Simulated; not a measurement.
Run report: C, single-point calculation (part 2 of 2)

Continued. System: C (slab, 24 atoms in the cell). Method: DFT PBE+D3(BJ), scalar-relativistic, plane waves, PAW, PAW set soft_1, no spin polarisation; cutoff 420 eV, 6×4×1 k-mesh, Gaussian smearing of 0.05 eV. The structure derives from an entry of the Crystallography Open Database.

Geometry of the input (Å; fractional positions):
```
4.9312  0.0000  0.0000
-2.4656  6.7896  0.0000
0.0000  0.0000  23.7859
C  0.2500  0.0000  0.1682
C  0.2500  0.5000  0.1682
C  0.7500  0.0000  0.1682
C  0.7500  0.5000  0.1682
C  0.0000  0.0000  0.1981
C  0.0000  0.5000  0.1981
C  0.5000  0.0000  0.1981
C  0.5000  0.5000  0.1981
C  0.0000  0.0000  0.2579
C  0.0000  0.5000  0.2579
C  0.5000  0.0000  0.2579
C  0.5000  0.5000  0.2579
C  0.2500  0.0000  0.2871
C  0.2500  0.5000  0.2871
C  0.7500  0.0000  0.2871
C  0.7500  0.5000  0.2871
C  0.2500  0.0000  0.3497
C  0.2500  0.5000  0.3497
C  0.7500  0.0000  0.3497
C  0.7500  0.5000  0.3497
C  0.0000  0.0000  0.3757
C  0.0000  0.5000  0.3757
C  0.5000  0.0000  0.3757
C  0.5000  0.5000  0.3757
```

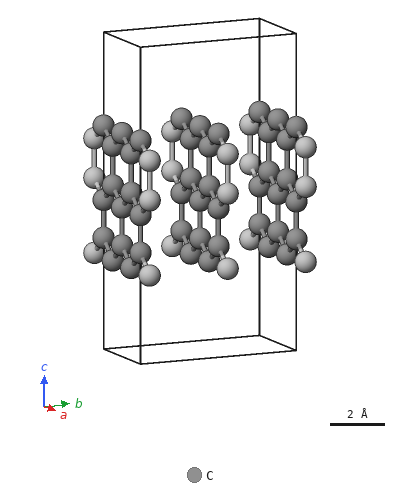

The input geometry (ball-and-stick view of the cell of the calculation, with the vacuum cut short, seen slightly off an axis; neighbours outside the cell are drawn fainter). An atom can appear more than once, as a periodic image.

**Output, continued**
```
--- Forces (eV/Å), atoms counted from 1 ---
  atom   1  C      0.00000000    -0.00000000     1.86547836
  atom   2  C      0.00000000     0.00000000     1.86547836
  atom   3  C      0.00000000    -0.00000000     1.86547836
  atom   4  C      0.00000000    -0.00000000     1.86547836
  atom   5  C     -0.00000000     0.00000000    -3.43331824
  atom   6  C     -0.00000000     0.00000000    -3.43331824
  atom   7  C     -0.00000000     0.00000000    -3.43331824
  atom   8  C     -0.00000000     0.00000000    -3.43331824
  atom   9  C      0.00000000     0.00000000     1.57011905
  atom  10  C      0.00000000     0.00000000     1.57011905
  atom  11  C      0.00000000     0.00000000     1.57011905
  atom  12  C      0.00000000     0.00000000     1.57011905
  atom  13  C     -0.00000000     0.00000000    -0.00029335
  atom  14  C     -0.00000000     0.00000000    -0.00029335
  atom  15  C     -0.00000000     0.00000000    -0.00029335
  atom  16  C     -0.00000000     0.00000000    -0.00029335
  atom  17  C      0.00000000     0.00000000     0.00123182
  atom  18  C      0.00000000     0.00000000     0.00123182
  atom  19  C      0.00000000     0.00000000     0.00123182
  atom  20  C      0.00000000     0.00000000     0.00123182
  atom  21  C     -0.00000000     0.00000000    -0.00322928
  atom  22  C     -0.00000000     0.00000000    -0.00322928
  atom  23  C     -0.00000000     0.00000000    -0.00322928
  atom  24  C     -0.00000000     0.00000000    -0.00322928
  max |Σ_I F_I| component: 4.65e-5 eV/Å
--- Band table (eV; the first three rows and the last of 14) ---
  k-point 0: bands = ["-21.9738", "-21.7105", "-20.2641", "-20.0186", "-17.9018", "-17.6833", "-17.6833", "-17.6708", "-17.6285", "-17.6285", "-16.0075", "-16.0075", "-15.7905", "-15.7905", "-13.9988", "-13.9988", "-13.9794", "-13.9794", "-13.4497", "-13.2765", "-10.6913", "-10.2744", "-10.2744", "-10.1100", "-10.1100", "-9.3972", "-9.2487", "-9.1310", "-9.0867", "-8.9169", "-8.8910", "-7.9543", "-7.9149", "-7.2208", "-6.8446", "-6.4523", "-6.4160", "-5.3362", "-5.3167", "-5.3167", "-5.2401", "-5.2401", "-3.6666", "-3.6180", "-3.6179", "-3.4543", "-3.4542", "-3.2371", "-2.6820", "-2.6324", "-2.6323", "-2.2694", "-2.2301", "-2.2301", "-0.8266", "-0.8266", "-0.3415", "-0.3415", "0.0686", "1.5839", "2.1021", "2.9027", "3.2746", "3.3918", "3.8035", "3.9535", "4.5810", "4.7183", "4.9276", "4.9283", "5.3339", "5.4573"]
  k-point 1: bands = ["-21.9372", "-21.7510", "-20.2298", "-20.0563", "-17.8694", "-17.7224", "-17.7224", "-17.7062", "-17.5884", "-17.5884", "-16.0194", "-16.0194", "-15.7759", "-15.7759", "-14.0439", "-14.0439", "-13.9330", "-13.9330", "-13.4252", "-13.3029", "-10.4651", "-10.2773", "-10.2773", "-10.1068", "-10.1068", "-9.3822", "-9.2705", "-9.1973", "-9.1247", "-9.0932", "-8.7014", "-7.9486", "-7.9208", "-7.5128", "-6.6497", "-6.4470", "-6.4214", "-5.5928", "-5.5928", "-5.5915", "-5.0228", "-5.0228", "-3.6166", "-3.6166", "-3.6037", "-3.4524", "-3.4524", "-3.3044", "-2.6441", "-2.6441", "-2.6172", "-2.3302", "-2.1691", "-2.1691", "-0.8772", "-0.8772", "-0.1436", "-0.1436", "0.2730", "1.3341", "2.7830", "3.0897", "3.4230", "3.5907", "3.9770", "4.4014", "4.5943", "4.6650", "4.7273", "4.8072", "5.1073", "5.1536"]
  k-point 2: bands = ["-21.8460", "-21.8460", "-20.1447", "-20.1447", "-17.7893", "-17.7893", "-17.7456", "-17.7456", "-17.5642", "-17.5642", "-16.0299", "-16.0299", "-15.7626", "-15.7626", "-14.0656", "-14.0656", "-13.9100", "-13.9100", "-13.3650", "-13.3650", "-10.2802", "-10.2802", "-10.1038", "-10.1038", "-9.8782", "-9.8782", "-9.3209", "-9.3209", "-9.1090", "-9.1090", "-8.1435", "-8.1435", "-7.9347", "-7.9347", "-6.4343", "-6.4343", "-6.1495", "-6.1495", "-5.7291", "-5.7291", "-4.9493", "-4.9493", "-3.6156", "-3.6156", "-3.4566", "-3.4566", "-3.4507", "-3.4507", "-2.6302", "-2.6302", "-2.4725", "-2.4725", "-2.1412", "-2.1412", "-0.8691", "-0.8691", "0.0107", "0.0107", "0.7826", "0.7826", "3.5002", "3.5002", "3.9972", "3.9972", "4.3196", "4.3196", "4.5230", "4.5230", "4.7053", "4.7053", "4.8049", "4.8049"]
  k-point 13: bands = ["-20.8438", "-20.8438", "-20.6711", "-20.6711", "-19.1769", "-19.1769", "-19.0174", "-19.0174", "-16.8981", "-16.8981", "-16.7500", "-16.7500", "-13.1768", "-13.1768", "-13.1721", "-13.1721", "-11.9442", "-11.9442", "-11.9290", "-11.9290", "-11.3124", "-11.3124", "-11.2559", "-11.2559", "-9.7384", "-9.7384", "-9.6886", "-9.6886", "-9.1322", "-9.1322", "-9.0109", "-9.0109", "-8.9638", "-8.9638", "-7.9366", "-7.9366", "-7.3894", "-7.3894", "-6.2799", "-6.2799", "-5.3071", "-5.3071", "-4.3044", "-4.3044", "-3.2837", "-3.2837", "-3.2107", "-3.2107", "-3.1114", "-3.1114", "-2.9946", "-2.9946", "-0.2561", "-0.2561", "-0.1563", "-0.1563", "2.3859", "2.3859", "2.5660", "2.5660", "4.1131", "4.1131", "4.2619", "4.2619", "4.4850", "4.4850", "4.6045", "4.6045", "4.9477", "4.9477", "5.4355", "5.4355"]
```

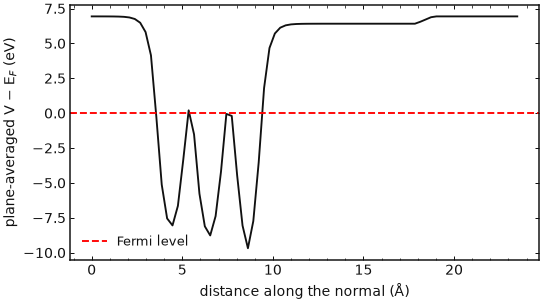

Plane average of the electrostatic potential energy of an electron across the cell, from the Fermi level. The vacuum level lies 6.41 eV above the Fermi level on the upper side and 6.94 eV on the lower.

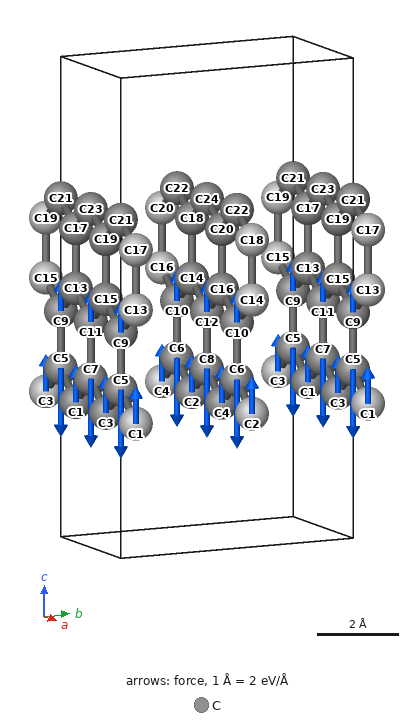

Forces on the atoms as blue arrows (ball-and-stick view of the cell of the calculation, with the vacuum cut short, seen slightly off an axis; neighbours outside the cell are drawn fainter; atoms are numbered from 1 in the order of the input); the smallest are left out. The largest act on C5, C6, C7, C8 (3.43 eV/Å); C1, C2, C3, C4 (1.87 eV/Å); C9, C10, C11, C12 (1.57 eV/Å). The geometry is not a stationary point of this energy.

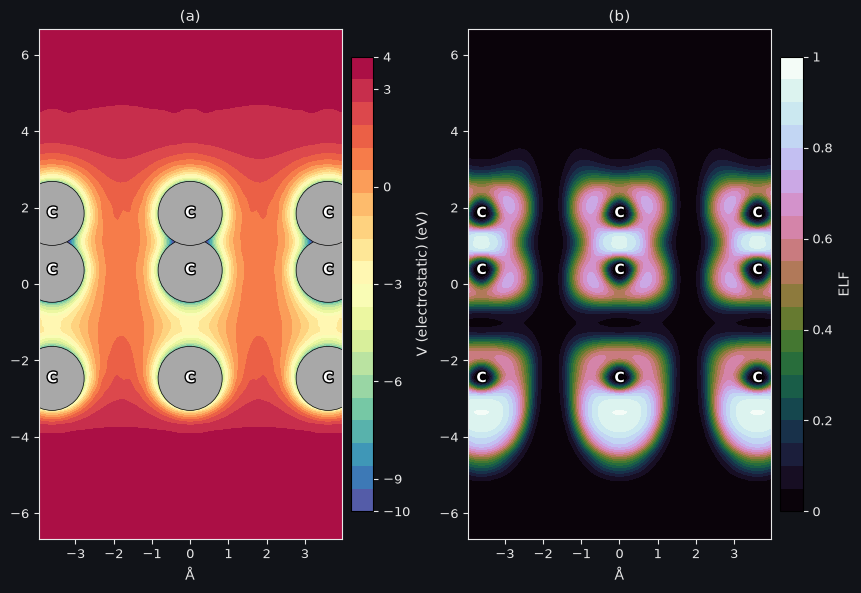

(a) electrostatic potential energy of an electron; (b) ELF on the (100) plane of the calculation cell, a cut from vacuum to vacuum. Grey discs, where drawn, cover atomic cores. The section cuts through C sites. C–C (1.49 Å): the ELF peaks at about 0.90 between the atoms (a covalent bond). The plotted fields are those of the smooth pseudo-waves, so they aren't physical inside the PAW spheres.

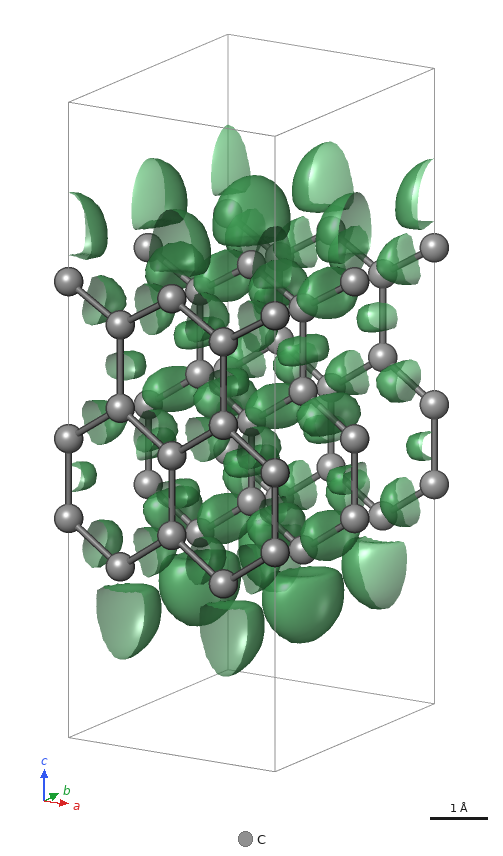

Isosurface of the ELF at 0.8 (green), seen slightly off an axis. Only the valence region is drawn (cores and ρ < 0.01 e/Å³ removed). Sticks mark near contacts. Profiles from the grid: C–C (1.38 Å): the ELF peaks at about 0.90 between the atoms, which marks a shared electron pair.

**Results in brief**

- outcome: converged
- electrons treated: 96
- free energy: −5999.3291 eV
- work function, top face: 6.41 eV
- work function, bottom face: 6.94 eV
- Fermi energy: −3.154 eV
- gap on the k-point mesh: none (metallic)
- work function (upper face): 6.41 eV
- largest force (length of the vector): 3.433 eV/Å
- wall time: 1.7 min (CPU time 3.4 min)
- peak memory: 1.3 GiB

**Remarks**

The program warns: the k-point mesh lowers the symmetry that the run can use; the exchange-correlation potential is rough where the density is thin.

Hardware used: 2 threads of Arm Neoverse N1. The host was shared with other jobs. The program was a development build.
